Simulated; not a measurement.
**Single-point calculation, with input and output: GaN (part 2 of 2)**

GaN (32 atoms in the cell); DFT PBE, scalar-relativistic, plane waves, PAW, no spin polarisation; cutoff 420 eV, 2×2×2 k-mesh, Gaussian smearing of 0.01 eV. The structure derives from a Materials Project entry. It belongs to a series of runs on one base structure; here: the perfect crystal in a cell of 32 atoms.

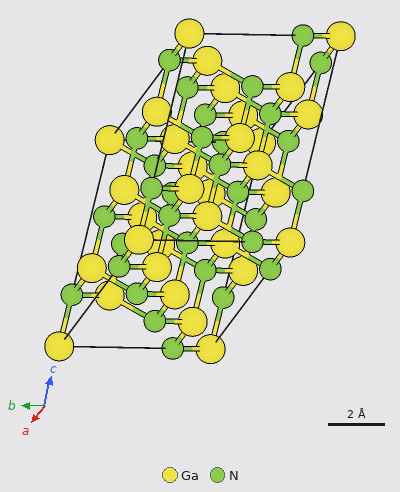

**Figure 1.** The input geometry (ball-and-stick view of the cell of the calculation, seen at an oblique angle).

**Output, continued**
```
  k-point 0: bands = ["-6.4610", "-5.6437", "-5.6437", "-5.6437", "-5.6437", "-5.6437", "-5.6437", "-5.6437", "-5.6437", "-5.6437", "-5.6437", "-5.6437", "-5.6437", "-5.5238", "-5.5238", "-5.5238", "-4.2271", "-4.2271", "-4.2271", "-4.1450", "-4.1450", "-4.1450", "-4.1364", "-4.1364", "-4.1364", "-4.1364", "-4.1364", "-4.1364", "-4.1364", "-4.1364", "-4.1364", "-4.1364", "-4.1364", "-4.1364", "-4.0914", "-4.0914", "-4.0914", "-4.0914", "-4.0914", "-4.0914",
      "-4.0914", "-4.0914", "-4.0914", "-4.0914", "-4.0914", "-4.0914", "-3.9501", "-3.9501", "-3.9501", "-3.9501", "-3.9501", "-3.9501", "-3.9493", "-3.9493", "-3.9493", "-3.9493", "-3.9493", "-3.9493", "-3.9493", "-3.9493", "-3.9493", "-3.9493", "-3.9493", "-3.9493", "-3.9427", "-3.9427", "-3.9427", "-3.9427", "-3.9427", "-3.9427", "-3.9427", "-3.9427", "-3.9427", "-3.9427", "-3.9427", "-3.9427", "-3.9367", "-3.9367", "-3.8665", "-3.8665",
      "-3.8665", "-2.9021", "-2.9021", "-2.9021", "-2.9021", "-2.9021", "-2.9021", "-2.9021", "-2.9021", "-2.9021", "-2.9021", "-2.9021", "-2.9021", "-2.2369", "-2.2369", "-2.2369", "3.2270", "3.2270", "3.2270", "4.0116", "4.0116", "4.0116", "4.0116", "4.0116", "4.0116", "4.0116", "4.0116", "4.0116", "4.0116", "4.0116", "4.0116", "6.0759", "6.0759", "6.0759", "6.0759", "6.0759", "6.0759", "6.0759", "6.0759", "6.0759",
      "6.0759", "6.0759", "6.0759", "6.6335", "6.6335", "6.6335", "6.6335", "6.6335", "6.6335", "8.2487", "8.2487", "8.2487", "8.2487", "8.2487", "8.2487", "8.2487", "8.2487", "8.2487", "8.2487", "8.2487", "8.2487", "9.2412", "9.2412", "9.2412", "10.7811", "12.5858", "12.5858", "12.5858", "15.4806", "15.4806", "15.4806", "15.4806", "15.4806", "15.4806", "15.4806", "15.4806", "15.4806", "15.4806", "15.4806", "15.4806",
      "15.7405", "15.7405", "15.7405", "16.6714", "16.6714", "16.6714", "16.6714", "16.6714", "16.6714", "16.6714", "16.6714", "16.6714", "16.6714", "16.6714", "16.6714", "18.5864"]
  k-point 1: bands = ["-6.0901", "-6.0901", "-5.7329", "-5.7329", "-5.7329", "-5.7329", "-5.5814", "-5.5814", "-5.5814", "-5.5814", "-5.5714", "-5.5714", "-5.5714", "-5.5714", "-5.5306", "-5.5306", "-4.1856", "-4.1856", "-4.1754", "-4.1754", "-4.1465", "-4.1465", "-4.1465", "-4.1465", "-4.1313", "-4.1313", "-4.1313", "-4.1313", "-4.1220", "-4.1220", "-4.1220", "-4.1220", "-4.1182", "-4.1182", "-4.0988", "-4.0988", "-4.0988", "-4.0988", "-4.0749", "-4.0749",
      "-4.0749", "-4.0749", "-4.0556", "-4.0556", "-4.0556", "-4.0556", "-4.0268", "-4.0268", "-3.9934", "-3.9934", "-3.9917", "-3.9917", "-3.9835", "-3.9835", "-3.9835", "-3.9835", "-3.9694", "-3.9694", "-3.9694", "-3.9694", "-3.9532", "-3.9532", "-3.9532", "-3.9532", "-3.9515", "-3.9515", "-3.9069", "-3.9069", "-3.9060", "-3.9060", "-3.9060", "-3.9060", "-3.9009", "-3.9009", "-3.8976", "-3.8976", "-3.8976", "-3.8976", "-3.8880", "-3.8880",
      "-3.8880", "-3.8880", "-3.2913", "-3.2913", "-3.2913", "-3.2913", "-2.6302", "-2.6302", "-2.6302", "-2.6302", "-2.3671", "-2.3671", "-2.3671", "-2.3671", "-2.0931", "-2.0931", "2.9806", "2.9806", "2.9806", "2.9806", "3.4852", "3.4852", "3.9041", "3.9041", "3.9041", "3.9041", "4.0793", "4.0793", "4.0793", "4.0793", "5.1330", "5.1330", "6.3164", "6.3164", "6.3164", "6.3164", "6.3406", "6.3406", "6.3406", "6.3406",
      "6.5554", "6.5554", "6.9240", "6.9240", "6.9240", "6.9240", "7.1448", "7.1448", "7.5358", "7.5358", "7.5358", "7.5358", "7.9271", "7.9271", "7.9271", "7.9271", "8.0464", "8.0464", "8.0464", "8.0464", "8.2524", "8.2524", "9.0399", "9.0399", "12.9932", "12.9932", "14.1818", "14.1818", "14.1818", "14.1818", "14.1899", "14.1899", "14.2299", "14.2299", "14.2299", "14.2299", "15.6555", "15.6555", "15.6555", "15.6555",
      "16.1873", "16.1873", "16.1873", "16.1873", "16.5201", "16.5201", "16.5201", "16.5201", "16.8807", "16.8807", "17.1990", "17.1990", "17.1990", "17.1990", "18.0645", "18.0645"]
  k-point 2: bands = ["-5.8314", "-5.8314", "-5.8314", "-5.8314", "-5.8314", "-5.8314", "-5.6656", "-5.6656", "-5.6656", "-5.6656", "-5.5198", "-5.5198", "-5.5198", "-5.5198", "-5.5198", "-5.5198", "-4.1472", "-4.1472", "-4.1472", "-4.1472", "-4.1472", "-4.1472", "-4.1472", "-4.1472", "-4.0969", "-4.0969", "-4.0969", "-4.0969", "-4.0969", "-4.0969", "-4.0969", "-4.0969", "-4.0969", "-4.0969", "-4.0969", "-4.0969", "-4.0888", "-4.0888", "-4.0888", "-4.0888",
      "-4.0888", "-4.0888", "-4.0691", "-4.0691", "-4.0691", "-4.0691", "-4.0691", "-4.0691", "-4.0661", "-4.0661", "-4.0661", "-4.0661", "-4.0661", "-4.0661", "-3.9283", "-3.9283", "-3.9283", "-3.9283", "-3.9283", "-3.9283", "-3.9258", "-3.9258", "-3.9258", "-3.9258", "-3.9258", "-3.9258", "-3.9016", "-3.9016", "-3.9016", "-3.9016", "-3.9016", "-3.9016", "-3.8932", "-3.8932", "-3.8932", "-3.8932", "-3.8932", "-3.8932", "-3.8932", "-3.8932",
      "-3.7085", "-3.7085", "-3.7085", "-3.7085", "-3.7085", "-3.7085", "-2.6709", "-2.6709", "-2.6709", "-2.6709", "-1.9799", "-1.9799", "-1.9799", "-1.9799", "-1.9799", "-1.9799", "2.3807", "2.3807", "2.3807", "2.3807", "3.6464", "3.6464", "3.6464", "3.6464", "3.6464", "3.6464", "5.6674", "5.6674", "5.6674", "5.6674", "5.6674", "5.6674", "5.7364", "5.7364", "5.7364", "5.7364", "5.7364", "5.7364", "5.8199", "5.8199",
      "5.8199", "5.8199", "5.8199", "5.8199", "7.8060", "7.8060", "7.8060", "7.8060", "7.8060", "7.8060", "7.8060", "7.8060", "7.8060", "7.8060", "7.8060", "7.8060", "8.3059", "8.3059", "8.3059", "8.3059", "8.3059", "8.3059", "8.3059", "8.3059", "13.6901", "13.6901", "13.6901", "13.6901", "13.7056", "13.7056", "13.7056", "13.7056", "13.7056", "13.7056", "15.4046", "15.4046", "15.4046", "15.4046", "15.4046", "15.4046",
      "16.4597", "16.4597", "16.4597", "16.4597", "16.4597", "16.4597", "17.3495", "17.3495", "17.3495", "17.3495", "17.3495", "17.3495", "17.8237", "17.8237", "17.8237", "17.8237"]
```

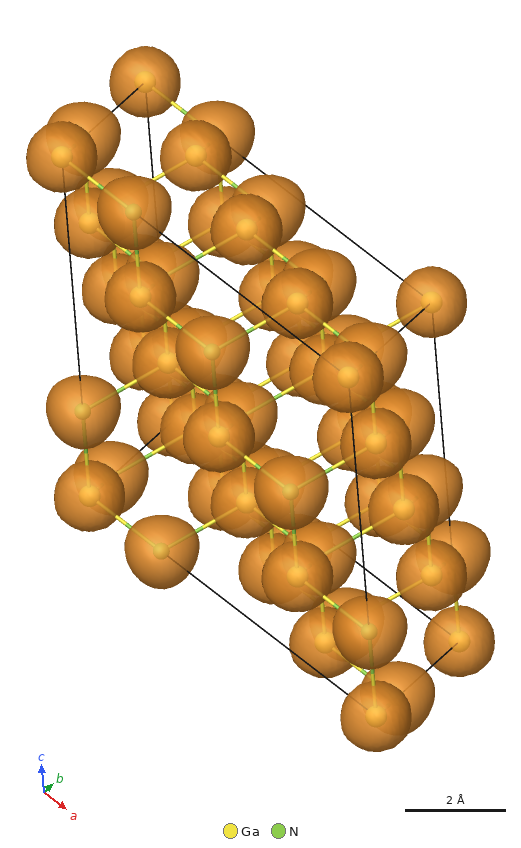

**Figure 2.** Isosurface of the valence charge density (pseudo) at 1 e/Å³ (orange), seen slightly off an axis. Sticks mark near contacts. The outline is the calculation cell. At this value the density breaks into separate islands; it holds about 70 % of the electrons treated as valence (semicore included). It is pinched off along the Ga–N (1.97 Å) contacts. On the grid the lowest density along these lines, outside the cores, is 0.7 e/Å³ (Ga–N, 1.97 Å). In a PAW calculation such maps are meaningful between the atoms, not at the nuclei.

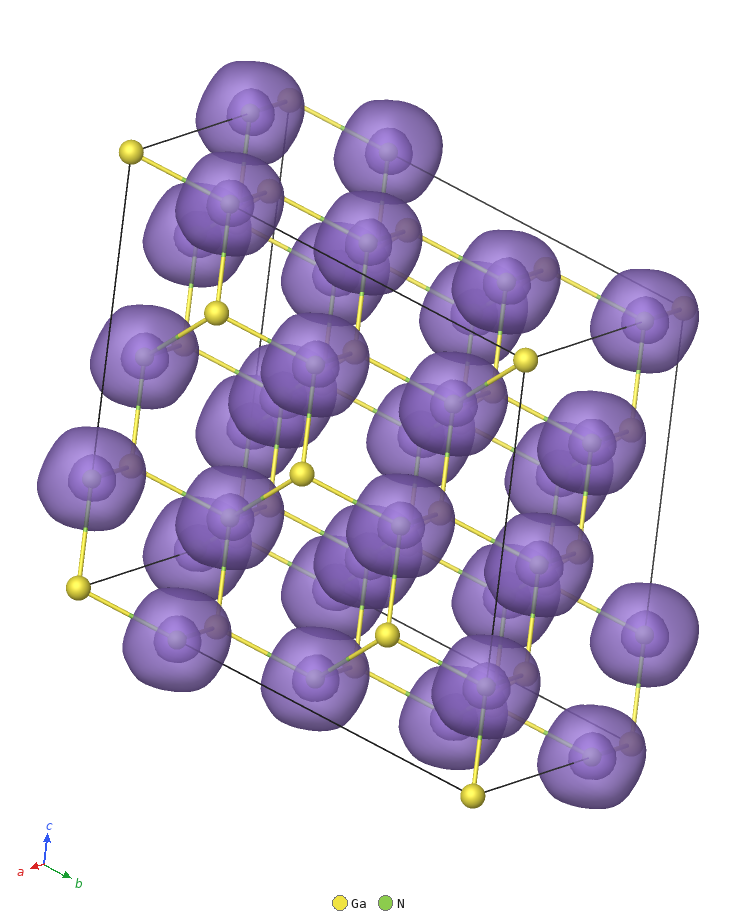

**Figure 3.** Isosurface of the ELF at 0.65 (purple), seen slightly off an axis. Only the valence region is drawn (cores and ρ < 0.01 e/Å³ removed). Sticks mark near contacts. The outline is the calculation cell. Values along some short contacts: Ga–N (1.97 Å): the ELF is about 0.50 at the midpoint.

Cost: a run of the PBE single point behind this (32 atoms in its input) took 8 s on 4 threads of Arm Neoverse N1, with a peak memory of 1.2 GiB. Command: `dft run input.yaml --threads 4 --pin off --max-ram 8192MiB --backend cpu --events-out ev --progress --plain --runs-dir out`. The host was shared with other jobs. The program was a development build.
